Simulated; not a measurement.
## Nudged elastic band of Ga₈P₈N (part 3 of 3)

Continued. System: Ga₈P₈N (defect cell, 17 atoms in the cell). Method: DFT PBE, scalar-relativistic, plane waves, PAW, no spin polarisation; cutoff 420 eV, 2×2×2 k-mesh, Gaussian smearing of 0.02 eV. The structure derives from a Materials Project entry. It belongs to a series of runs on one base structure; here: climbing-image band for the jump of N by 1.38 A.

Geometry of the input (Å; fractional positions):
```
0.0000  5.5051  -5.5051
5.5051  5.5051  0.0000
5.5051  0.0000  -5.5051
Ga 0.5004  0.5126  0.0139
Ga 0.5223  -0.0137  -0.0313
Ga 0.9740  0.5129  0.0154
Ga 0.9996  0.0026  -0.0012
Ga 0.5087  0.4796  0.5028
Ga 0.5020  -0.0010  0.4843
Ga 0.9987  0.5025  0.5012
Ga 1.0146  -0.0011  0.4850
P  0.3726  0.3720  0.3811
P  0.3891  0.8613  0.3604
P  0.8742  0.3718  0.3826
P  0.8767  0.8760  0.3711
P  0.3240  0.3567  0.9967
P  0.3735  0.8764  0.8600
P  0.8739  0.3780  0.8767
P  0.8895  0.8769  0.8607
N  0.4629  0.2861  0.7862
```

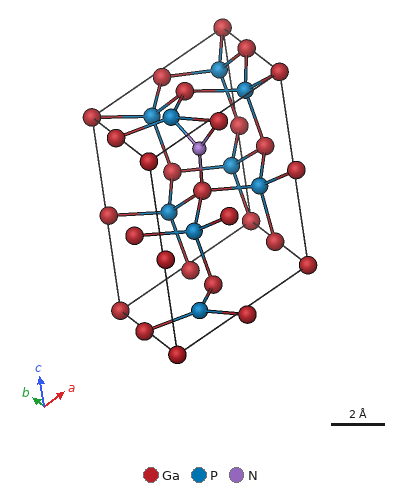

*The input geometry (ball-and-stick view of the cell of the calculation, seen slightly off an axis). An atom can appear more than once, as a periodic image.*

### Output, continued
```
  k-point 1: bands = ["-9.0619", "-7.7163", "-7.7062", "-7.6924", "-7.6762", "-7.6662", "-7.6545", "-7.6274", "-7.6194", "-7.6136", "-7.6058", "-7.5944", "-7.5932", "-7.5822", "-7.5803", "-7.5708", "-7.5697", "-7.5678", "-7.5635", "-7.5570", "-7.5526", "-7.5474", "-7.5395", "-7.5365", "-7.5298", "-7.5251", "-7.5184", "-7.5108", "-7.5012", "-7.4931", "-7.4897", "-7.4257", "-7.3776", "-7.3764", "-7.3198", "-7.3067", "-7.2299", "-7.2182", "-7.1400", "-7.1185", "-6.9930", "-4.6640", "-4.2626", "-3.2860", "-3.1549", "-3.1252", "-3.0738", "-3.0520", "-2.0027", "0.5032", "0.6884", "0.7811", "0.8881", "0.9175", "1.8673", "2.4181", "2.8785", "3.2076", "3.4360", "3.5930", "3.7115", "3.7979", "3.8918", "4.2097", "4.6051", "4.8305", "4.8927", "4.9952", "5.1813", "5.7339", "5.9731", "6.2070", "6.2704", "6.5351", "7.3477", "8.8468", "8.9757", "9.1388", "9.2748", "9.3106", "9.5217", "10.5254", "10.8320", "11.2987", "11.4557", "11.5207", "11.5899", "11.6634", "11.7501", "11.8799", "12.1483", "12.3983"]
  k-point 2: bands = ["-9.0595", "-7.7128", "-7.7014", "-7.6886", "-7.6764", "-7.6741", "-7.6561", "-7.6287", "-7.6254", "-7.6085", "-7.6015", "-7.5985", "-7.5921", "-7.5866", "-7.5802", "-7.5758", "-7.5691", "-7.5651", "-7.5594", "-7.5536", "-7.5528", "-7.5489", "-7.5459", "-7.5412", "-7.5268", "-7.5222", "-7.5216", "-7.5112", "-7.5008", "-7.4980", "-7.4881", "-7.4316", "-7.3740", "-7.3725", "-7.3196", "-7.3067", "-7.2268", "-7.2164", "-7.1410", "-7.1189", "-6.9776", "-4.7877", "-4.2773", "-3.2494", "-3.1214", "-3.1089", "-3.0992", "-3.0660", "-1.3965", "0.0125", "0.6801", "0.7959", "0.8780", "0.9201", "1.0029", "2.2891", "3.1342", "3.3056", "3.4618", "3.6226", "3.6910", "3.7528", "4.2350", "4.3449", "4.6824", "4.7857", "5.0077", "5.0606", "5.6154", "5.8416", "5.8548", "6.2319", "6.3927", "6.7805", "7.6262", "8.5731", "8.9730", "9.1086", "9.2524", "9.3799", "9.4904", "9.8310", "9.9803", "11.0786", "11.4532", "11.4690", "11.6155", "11.6931", "11.7087", "11.7273", "11.8323", "12.0696"]
  k-point 7: bands = ["-9.0643", "-7.7158", "-7.7072", "-7.6932", "-7.6749", "-7.6666", "-7.6518", "-7.6232", "-7.6198", "-7.6177", "-7.6100", "-7.5923", "-7.5894", "-7.5837", "-7.5783", "-7.5722", "-7.5703", "-7.5660", "-7.5634", "-7.5587", "-7.5527", "-7.5458", "-7.5445", "-7.5386", "-7.5258", "-7.5212", "-7.5146", "-7.5133", "-7.5042", "-7.4955", "-7.4870", "-7.4252", "-7.3789", "-7.3751", "-7.3196", "-7.3067", "-7.2292", "-7.2181", "-7.1400", "-7.1185", "-6.9925", "-4.6710", "-4.2354", "-3.3021", "-3.1537", "-3.1234", "-3.0818", "-3.0530", "-2.0039", "0.3201", "0.7689", "0.7792", "0.8602", "0.8789", "2.1203", "2.3388", "3.0504", "3.2617", "3.4592", "3.5828", "3.7098", "3.8037", "3.9620", "4.0264", "4.6368", "4.8506", "4.9012", "4.9688", "5.0496", "5.7296", "5.9519", "6.1866", "6.2746", "6.5527", "7.2666", "8.8415", "8.9760", "9.1071", "9.2615", "9.3003", "9.4129", "10.6636", "10.7913", "11.2029", "11.4908", "11.5303", "11.5769", "11.7086", "11.7316", "11.8897", "12.1417", "12.5225"]
this run last wrote the band of iteration 39 to [file]
--- NEB band (5 images, 39 band iterations, 1085 SCF iterations) ---
  forward barrier  = 0.169550 eV
  backward barrier = 0.169550 eV
  lagrangian_above_aufbau_ev (what the smearing adds, to first order; not taken off the barriers): saddle image -0.001222 eV, end points -0.000000 and -0.000000 eV
  climbing image's point = of an order that was not read
  energies are F+E_penalty+E_count in eV, relative to image 0
  image     s (Å)  Δ vs image 0  max|band force component| (eV/Å)
      0    0.0000      0.000000                                 —
  *   1    1.4551      0.169550                          1.201e-2
      2    2.8456      0.003492                          2.612e-3
      3    4.2362      0.145380                          1.712e-2
      4    5.6266     -0.000000                                 —
  climbing-image geometry (image 1):
  cell:  # Å, volume = 333.6796 Å³
    - [0.0, 5.5051169748, -5.5051169748]
    - [5.5051169748, 5.5051169748, 0.0]
    - [5.5051169748, 0.0, -5.5051169748]
  atoms:
    - { symbol: Ga, position: [0.48224121717682666, 0.526456007790616, 0.004883806858324818] }
    - { symbol: Ga, position: [0.5360619847586002, -0.03905980056103511, -0.004953282924095026] }
    - { symbol: Ga, position: [0.9945031525374424, 0.46686773141896676, 0.020713739489067018] }
    - { symbol: Ga, position: [0.9873639533942553, -0.005096970491516917, 0.007577684962392972] }
    - { symbol: Ga, position: [0.4817399996982621, 0.5353919378799377, 0.4776772302220742] }
    - { symbol: Ga, position: [0.49247597067827786, 0.012892969117801523, 0.49677684815087897] }
    - { symbol: Ga, position: [0.9807808184513026, 0.5009979833743323, 0.5091587402805343] }
    - { symbol: Ga, position: [0.9861489746589837, -0.0028754681288994943, 0.5117460541392417] }
    - { symbol: P, position: [0.3556387652315533, 0.3876714089210025, 0.37858126387131047] }
    - { symbol: P, position: [0.3634404876198909, 0.905980954281794, 0.3576351443979102] }
    - { symbol: P, position: [0.8547677550062271, 0.3705849511304983, 0.3909201043334482] }
    - { symbol: P, position: [0.8644790779747192, 0.8750690475563985, 0.38124880297906094] }
    - { symbol: P, position: [0.35125986551264815, 0.44056769759511416, 0.8491227459760546] }
    - { symbol: P, position: [0.36354911215489605, 0.8929898836800928, 0.8714662061969106] }
    - { symbol: P, position: [0.856138388469479, 0.3689726522554493, 0.8841426825183935] }
    - { symbol: P, position: [0.9042455285286909, 0.833202761364555, 0.8823589132955917] }
    - { symbol: N, position: [0.5500426334229438, 0.22858314748989372, 0.8264921635528995] }
```

### The last band as extended XYZ (Å, eV, eV/Å)
```
17
Lattice="0.0000 5.5051 -5.5051 5.5051 5.5051 0.0000 5.5051 0.0000 -5.5051" Properties=species:S:1:pos:R:3:forces:R:3 image=0 energy=-36696.89236
Ga    2.8980    5.5763   -2.8308    0.0009   0.0015   0.0015
Ga   -0.2477    2.7998   -2.7027   -0.0010  -0.0054  -0.0070
Ga    2.9085    8.1858   -5.4466   -0.0021   0.0003   0.0023
Ga    0.0077    5.5175   -5.4965   -0.0004   0.0010   0.0002
Ga    5.4078    5.4407   -5.5685   -0.0003  -0.0008  -0.0001
Ga    2.6609    2.7580   -5.4295   -0.0010  -0.0032   0.0004
Ga    5.5253    8.2642   -8.2574   -0.0020  -0.0006  -0.0007
Ga    2.6639    5.5795   -8.2557   -0.0021   0.0023  -0.0030
P     4.1458    4.0989   -4.1491    0.0013   0.0008  -0.0008
P     6.7256    6.8834   -4.1263    0.0018   0.0027   0.0030
P     4.1530    6.8592   -6.9188   -0.0011   0.0031   0.0048
P     6.8655    9.6485   -6.8694   -0.0002   0.0007   0.0008
P     7.4508    3.7471   -7.2705    0.0002  -0.0057  -0.0020
P     9.5593    6.8814   -6.7908    0.0014   0.0011  -0.0037
P     6.9073    6.8919   -9.6375    0.0020  -0.0019   0.0010
P     9.5656    9.7242   -9.6349    0.0007  -0.0011  -0.0008
N     5.9030    4.1233   -6.8760    0.0022   0.0051   0.0041
17
Lattice="0.0000 5.5051 -5.5051 5.5051 5.5051 0.0000 5.5051 0.0000 -5.5051" Properties=species:S:1:pos:R:3:forces:R:3 image=1 energy=-36696.72282
Ga    2.9251    5.5530   -2.6817   -0.0053   0.0002   0.0036
Ga   -0.2423    2.7361   -2.9238    0.0060   0.0014   0.0023
Ga    2.6842    8.0450   -5.5889    0.0009   0.0022   0.0022
Ga    0.0137    5.4075   -5.4773   -0.0057   0.0009   0.0030
Ga    5.5771    5.5994   -5.2817   -0.0030   0.0025   0.0079
Ga    2.8058    2.7821   -5.4460    0.0021  -0.0030  -0.0051
Ga    5.5610    8.1574   -8.2023    0.0022  -0.0015   0.0006
Ga    2.8014    5.4130   -8.2461    0.0030  -0.0036  -0.0024
P     4.2183    4.0920   -4.0420    0.0037   0.0018  -0.0029
P     6.9564    6.9883   -3.9696   -0.0093  -0.0019   0.0029
P     4.1922    6.7457   -6.8577   -0.0033   0.0011   0.0006
P     6.9162    9.5764   -6.8579    0.0007   0.0024  -0.0022
P     7.0999    4.3591   -6.6082   -0.0060  -0.0026  -0.0118
P     9.7135    6.9174   -6.7989    0.0045   0.0018   0.0019
P     6.8985    6.7444   -9.5805    0.0007   0.0001  -0.0021
P     9.4444    9.5649   -9.8355   -0.0020   0.0024  -0.0035
N     5.8083    4.2864   -7.5780    0.0105  -0.0042   0.0051
17
Lattice="0.0000 5.5051 -5.5051 5.5051 5.5051 0.0000 5.5051 0.0000 -5.5051" Properties=species:S:1:pos:R:3:forces:R:3 image=2 energy=-36696.88887
Ga    2.9818    5.5415   -2.7862   -0.0089   0.0051   0.0010
Ga   -0.2213    2.8167   -2.6836    0.0079  -0.0029  -0.0007
Ga    2.8876    8.1691   -5.3832    0.0092   0.0049  -0.0003
Ga    0.0383    5.5006   -5.4503    0.0013   0.0059  -0.0029
Ga    5.4450    5.4598   -5.5531   -0.0084  -0.0061  -0.0017
Ga    2.7080    2.7545   -5.4005   -0.0020   0.0003  -0.0014
Ga    5.5599    8.2433   -8.2071   -0.0022   0.0061  -0.0033
Ga    2.6821    5.5862   -8.2177   -0.0018   0.0027  -0.0028
P     4.2177    4.0818   -4.1334   -0.0083   0.0029   0.0014
P     6.7580    6.8975   -4.0983   -0.0025  -0.0062  -0.0104
P     4.1522    6.8750   -6.8691   -0.0001   0.0018  -0.0034
P     6.8984    9.6412   -6.8306   -0.0002   0.0034  -0.0014
P     7.4809    3.7378   -7.2285    0.0030  -0.0169  -0.0195
P     9.6183    6.8840   -6.7578   -0.0004   0.0035  -0.0044
P     6.9398    6.8415   -9.5598    0.0004   0.0079  -0.0035
P     9.5640    9.7241   -9.6086    0.0091   0.0027   0.0052
N     5.9365    4.2020   -6.9229    0.0039  -0.0151   0.0482
17
Lattice="0.0000 5.5051 -5.5051 5.5051 5.5051 0.0000 5.5051 0.0000 -5.5051" Properties=species:S:1:pos:R:3:forces:R:3 image=3 energy=-36696.74698
Ga    2.6996    5.7150   -2.6457   -0.0146   0.0034  -0.0128
Ga    0.0927    2.6532   -2.9363    0.0027  -0.0107  -0.0137
Ga    2.9789    8.1699   -5.5767   -0.0123   0.0095   0.0042
Ga    0.0811    5.5848   -5.5343   -0.0032   0.0008  -0.0057
Ga    5.3056    5.4576   -5.2969    0.0086   0.0013   0.0049
Ga    2.8080    2.8160   -5.4760   -0.0017  -0.0010  -0.0089
Ga    5.5397    8.3263   -8.2718   -0.0117   0.0005  -0.0014
Ga    2.8197    5.4419   -8.2923    0.0048   0.0004   0.0017
P     3.9458    4.1741   -3.8930   -0.0078   0.0010  -0.0008
P     6.9634    6.7554   -4.2392    0.0097  -0.0019  -0.0071
P     4.2669    6.7744   -6.9477   -0.0040   0.0003   0.0061
P     6.9314    9.6591   -6.8777   -0.0046   0.0005  -0.0024
P     7.1527    3.8806   -7.1301    0.0008   0.0030  -0.0283
P     9.7173    7.0028   -6.8674    0.0005   0.0020  -0.0142
P     6.9279    7.0070   -9.6785   -0.0115   0.0015  -0.0012
P     9.7422    9.6472   -9.7022    0.0031  -0.0006   0.0022
N     5.9479    3.8799   -6.0398    0.0412  -0.0101   0.0774
17
Lattice="0.0000 5.5051 -5.5051 5.5051 5.5051 0.0000 5.5051 0.0000 -5.5051" Properties=species:S:1:pos:R:3:forces:R:3 image=4 energy=-36696.89236
Ga    2.8244    5.5636   -2.9085   -0.0003   0.0023   0.0021
Ga   -0.0712    2.6743   -2.8980   -0.0015   0.0015  -0.0009
Ga    2.7053    8.3075   -5.2574    0.0054  -0.0070   0.0010
Ga   -0.0124    5.5138   -5.5128   -0.0010   0.0002   0.0004
Ga    5.5695    5.4418   -5.4078    0.0008  -0.0001   0.0003
Ga    2.7460    2.7528   -5.5253    0.0006  -0.0007   0.0020
Ga    5.4307    8.2597   -8.1690   -0.0023  -0.0030   0.0021
Ga    2.7471    5.5807   -8.1660    0.0032   0.0004   0.0010
P     4.1511    4.0915   -4.1530   -0.0031   0.0048   0.0011
P     6.9114    6.8612   -4.1458   -0.0008  -0.0008  -0.0013
P     4.1269    6.8839   -6.7256   -0.0027   0.0030  -0.0018
P     6.8668    9.6459   -6.8655   -0.0007   0.0008   0.0002
P     7.2631    3.7397   -7.4508    0.0057  -0.0020  -0.0002
P     9.6234    6.8778   -6.9073    0.0019   0.0010  -0.0020
P     6.7912    6.8805   -9.5656    0.0011  -0.0008  -0.0007
P     9.6340    9.7246   -9.5593   -0.0011  -0.0037  -0.0014
N     6.8869    4.1342   -5.9030   -0.0051   0.0041  -0.0022
```

### Key numbers

| quantity | value |
| --- | --- |
| outcome | converged |
| highest image above the start | 0.170 eV |
| highest image above the end | 0.170 eV |
| electrons treated | 149 |
| hardware | 4 threads of Arm Neoverse V1, 24 GiB of memory available, shared host |
| wall time | 14 min (CPU time 38 min) |
| peak memory | 1.7 GiB |

### Notes

The cell holds an odd number of electrons but the run has no spin polarisation. The k-point mesh may be coarse for a cell of this size, so the results may not be converged. The order of the saddle point was not checked.
